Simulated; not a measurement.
Single-point calculation of CuRhO₂ (part 2 of 2)

CuRhO₂ (R-3m, 4 atoms in the cell); DFT PBE+U, scalar-relativistic, plane waves, PAW, Ueff = 4 eV on Cu d, spin-polarised; cutoff 420 eV, 12×12×12 k-mesh, Gaussian smearing of 0.02 eV, collinear spins. The structure derives from an entry of the Crystallography Open Database. It belongs to a series of runs on one base structure; here: volume fm: 1.12 V/V0.

Geometry of the input (Å; fractional positions):
```
1.5967  0.9219  5.9419
-1.5967  0.9219  5.9419
0.0000  -1.8437  5.9419
Cu 0.0000  0.0000  0.0000
Rh 0.5000  0.5000  0.5000
O  0.1110  0.1110  0.1110
O  0.8890  0.8890  0.8890
```

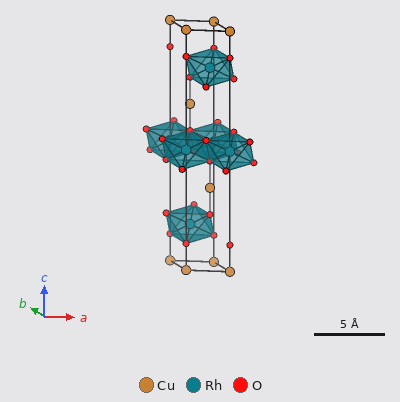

*The structure (polyhedral view of the cell 3 times as large as that of the calculation, set on its symmetry axes, seen slightly off an axis; polyhedra are completed across the faces of the cell). An atom can appear more than once, as a periodic image.*

```
WARN: the starting moments were not kept: the SCF closed with an absolute magnetisation of 1.5e-6 μB, where they sum to 5 μB in size (2 sites). That is at most 0.1 of that sum. Measured as dr2_m measures the in/out step, that magnetisation stands 7.0e-13 eV from none, at or under the dr2_threshold of 1.0e-7 eV: it is no larger than a step whose dr2_m would equal this threshold. The system may hold no moment; this SCF shows only that its start led to no more than that. To try another start: raise the starting moments (crystal.atoms[].spin, magnetization.per_species, magnetization.initial_magnetization, or on a non-collinear deck that types none of these the spinor_matrix: blocks that start its atoms; where the total moment is fixed, keep their sum and leave initial_magnetization as it is; typed ones take the place of any that the run laid by itself, positive ones on a crystal's lanthanoids without a Hubbard term where scf.initial_density.shell_occupations: [] is typed) or, if the notice of its spin-set hold's release reads "site moments contracting" or "site moments show no strong build", lengthen the hold (scf.mixing.spin_hold: { on: { confirm: 4 } }). Each may lead to a state that holds a moment. A second SCF, from the converged charge density, with the starting moments and any scf.initial_density.shell_occupations laid on it anew, would have followed, and was not run: the deck does not ask for one (magnetization.retry_lost_moments is false, the default). To let it run, set magnetization.retry_lost_moments: true and run the deck again, where that key's refused combinations let it; where memory then withholds it, that run's warning says so.
SCF converged after 19 iterations
Magnetization: 0.0000 μB (24.0000 up, 24.0000 down)
Absolute magnetization: 0.0000 μB (∫|ρ↑−ρ↓|, with the PAW one-centre terms)
Spin contamination: 0.0000 ħ² per cell (⟨S²⟩ above its minimum at these occupations)
Per-site moments (μB) at R_I (Å): [(-3.23453828372091e-9, 0.8162007697187439), (2.420496423086813e-7, 0.8636832968103508), (-3.4167985582524147e-7, 0.8162007697187439), (-3.416798556538916e-7, 0.816200769718744)]
Free energy (F): -14159.735110 eV
Harris-Foulkes:  -14159.735110 eV  (|F-HF|=4.18e-11)
Internal energy: -14159.735110 eV  (E = F + TS)
E sigma→0 (E₀):  -14159.735110 eV
Fermi energy:    10.646613 eV
--- Per-component energies (eV) ---
  E_band       = -735.543785
  E_kinetic    = 1214.437834
  E_local      = -7856.417872  (includes V_loc(G=0)·N_el)
  E_nonlocal   = 854.213361
  E_hartree    = 3228.628907
  E_xc         = -452.334308
  E_vxc        = -573.401883  (∫ρ·V_xc dr)
  E_hubbard    = 0.420214  (on-site DFT+U / exact-exchange correction)
  E_vhub       = -18.703563  (the Hubbard potential's part of the band-sum identity)
  E_paw        = -5575.879496  (= ΣΔE_a)
  E_vpaw       = -812.935661  (= ΣTr[D̂ρ^β])
  E_aug_tail   = 0.005995  (compensation charges beyond the density's cutoff)
  E_ewald      = -5572.809743
  E_smearing   = -0.000000  (= −TS)
  E_closure    = -0.000000  (closes the sum)
  Σ components = -14159.735110   (vs F -14159.735110, Δ=0.00e0)
--- Forces (eV/Å), atoms counted from 1 ---
  atom   1  Cu     0.00000000     0.00000000     0.00000000
  atom   2  Rh     0.00000000     0.00000000     0.00000000
  atom   3  O      0.00000000     0.00000000    -0.39743777
  atom   4  O      0.00000000    -0.00000000     0.39743777
  max |Σ_I F_I| component: 1.11e-16 eV/Å
--- Stress (GPa, compression-positive) ---
       -8.511908       0.000000       0.000000
        0.000000      -8.511908       0.000000
        0.000000       0.000000     -13.779952
  P = ⅓ Tr σ = -10.2679 GPa (-102.679 kbar)
--- Band table (eV; the first three rows and the last of 378) ---
  k-point 0 ↑: bands = ["-100.4999", "-68.0903", "-57.9466", "-57.8878", "-57.8878", "-36.0043", "-36.0043", "-35.8164", "-9.0187", "-7.7204", "3.1918", "4.1861", "4.1861", "6.7111", "6.8577", "7.2422", "7.2422", "7.5474", "7.5474", "7.6817", "7.6817", "8.9306", "8.9306", "9.8590", "11.7323", "13.1466", "13.1466", "16.7863", "17.9433", "22.4285", "25.8472", "25.8472"]
  k-point 1 ↑: bands = ["-100.4998", "-68.0898", "-57.9466", "-57.8882", "-57.8879", "-36.0117", "-36.0060", "-35.8153", "-8.9651", "-7.7444", "3.2757", "4.1534", "4.2459", "6.6914", "6.9311", "7.2051", "7.2520", "7.4144", "7.4328", "7.5437", "7.6249", "9.0858", "9.1421", "9.8807", "11.8431", "12.9454", "13.0931", "17.0318", "18.1069", "22.6457", "24.5182", "25.1972"]
  k-point 2 ↑: bands = ["-100.4997", "-68.0883", "-57.9465", "-57.8890", "-57.8881", "-36.0321", "-36.0107", "-35.8120", "-8.8163", "-7.8095", "3.5094", "4.1048", "4.4092", "6.2677", "6.9645", "6.9859", "7.1416", "7.3675", "7.4178", "7.5987", "7.6436", "9.2922", "9.5099", "9.9359", "12.0478", "12.5644", "12.9639", "17.6012", "18.5771", "22.1474", "23.3267", "24.1260"]
  k-point 188 ↓: bands = ["-100.4999", "-68.0900", "-57.9466", "-57.8878", "-57.8878", "-36.0043", "-36.0043", "-35.8166", "-8.9281", "-7.8479", "4.0116", "4.2600", "4.2600", "5.3500", "6.7743", "6.7815", "6.7815", "7.2481", "7.2481", "8.5086", "8.5086", "8.9082", "8.9082", "10.3755", "12.7370", "13.0005", "13.0005", "14.9821", "18.9677", "22.4925", "25.9025", "25.9025"]
Occupation matrices written to [file]
--- Löwdin populations: 4 sites ---
  site symbol       q [e]    m [muB]
     0     Cu     18.4760     0.0000
     1     Rh     15.9838     0.0000
     2      O      6.6967    -0.0000
     3      O      6.6967    -0.0000
  spilling = 0.003060 (of n_electrons = 48.000000)
```

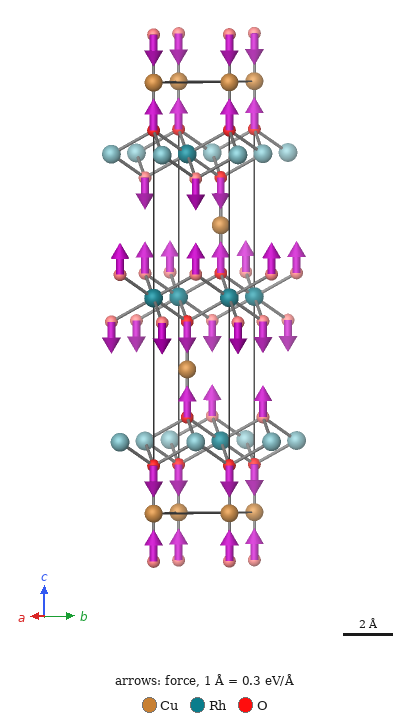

*Forces on the atoms as pink arrows (ball-and-stick view of the cell 3 times as large as that of the calculation, set on its symmetry axes, seen at an oblique angle; neighbours outside the cell are drawn fainter).*

The largest act on O3, O4 (0.40 eV/Å). Atoms are counted from 1 in the order of the input and aren't labelled in the picture. The geometry is not a stationary point of this energy.

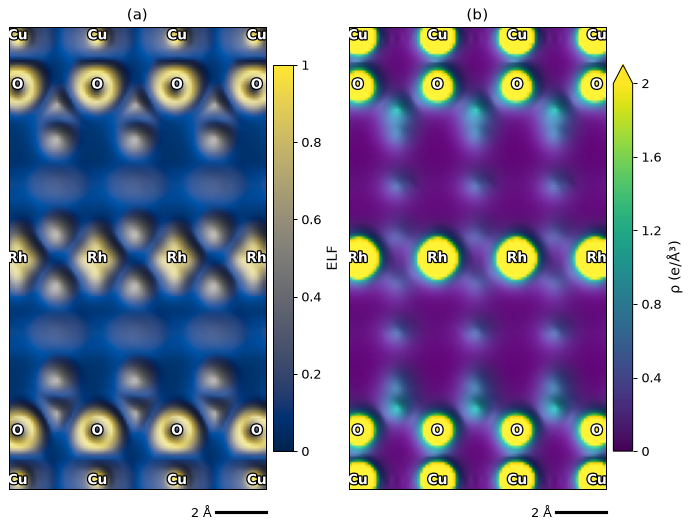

*(a) electron localisation function; (b) valence electron density on the (100) plane of the conventional cell.*

Atoms in the plane: Cu, Rh and O. Cu–O (1.98 Å): ρ is about 0.6 e/Å³ halfway; the ELF is about 0.20 at the midpoint. Away from the nuclei the density in this plane falls to 0.02 e/Å³ at its lowest. The strong features right at Cu and Rh lie inside the PAW spheres (semicore, d or f shells) and say nothing about bonding. The plotted fields are those of the smooth pseudo-waves, so they aren't physical inside the PAW spheres.

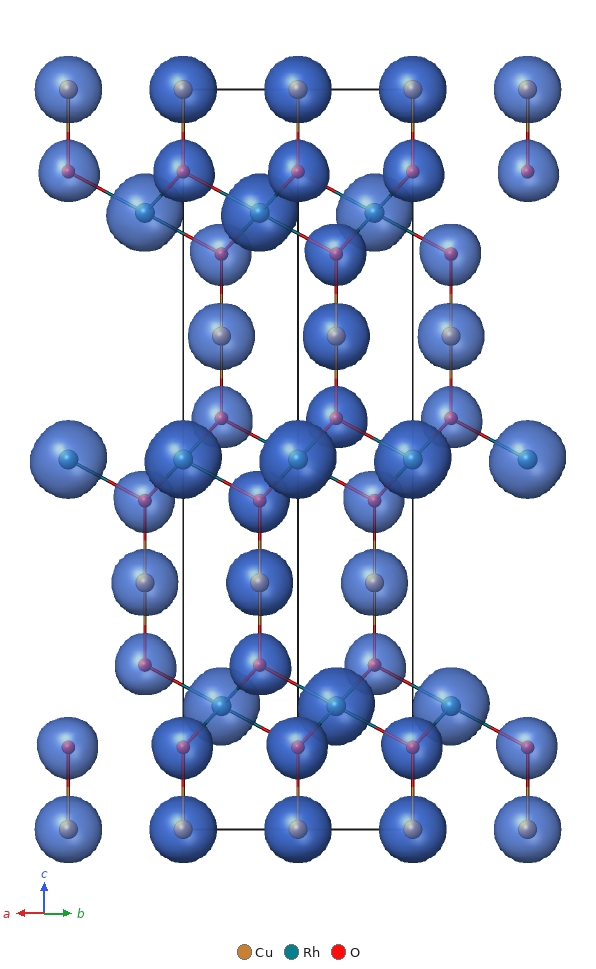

*Isosurface of the valence charge density (pseudo) at 1 e/Å³ (blue), seen along [110]. Sticks mark near contacts. The outline is the cell set on symmetry axes.*

At this value the density breaks into separate islands; it holds about 80 % of the electrons treated as valence (semicore included). It is pinched off along the Cu–O (1.98 Å) and Rh–O (2.09 Å) contacts. On the grid the lowest density along these lines, outside the cores, is 0.6 e/Å³ (Cu–O, 1.98 Å) and 0.62 e/Å³ (Rh–O, 2.09 Å).

The PBE+U single point behind this (4 atoms in its input) took 58 s (wall time) on one thread of AMD EPYC 7B13 (Zen 3), with a peak memory of 0.91 GiB. Launch command: `dft run input.yaml --threads 1 --pin off --max-ram 2560MiB --backend cpu --events-out ev --progress --plain --runs-dir out`. The host was shared, so the time is rough. The program was a development build.
